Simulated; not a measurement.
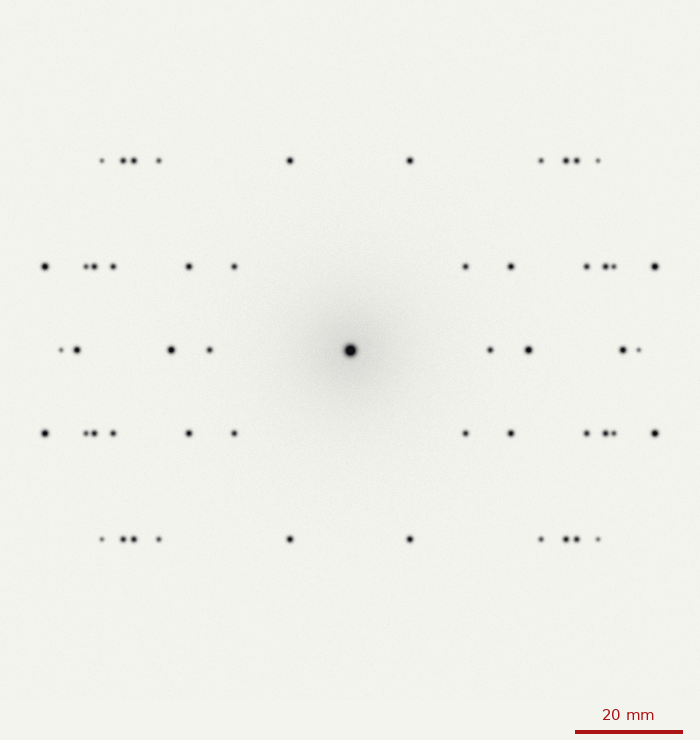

Simulated X-ray rotation photograph: Co Kα radiation (λ = 1.7902 Å), cylindrical film of radius 57.3 mm unrolled, rotation axis vertical and normal to the beam, kinematic intensities without Lorentz or polarisation factors, the film spanning ±63° about the beam; spots down to d = 1.83 Å.

Question: What lattice repeat along the rotation axis do the layer lines give?

Answer: The first layer line lies 15.7 mm from the equator, so tan ν = 0.274, sin ν = 0.264 and the period is λ/sin ν = 6.78 Å. Further lines follow at 35.7 mm.

The crystal is Se, space group P3_121 (No. 152), a = 4.52 Å, c = 5.04 Å (hexagonal axes). Structure: coordinates from a relaxation with DFT PBE, scalar-relativistic, plane waves, PAW.

Question: About which axis was it rotated?

Answer: About [101] (or an equivalent direction), whose length in the conventional cell is 6.776 Å.

Timing: the PBE cell relaxation behind this (3 atoms in its input) took 93 s of wall time on one thread (processor not recorded). The program was a development build.
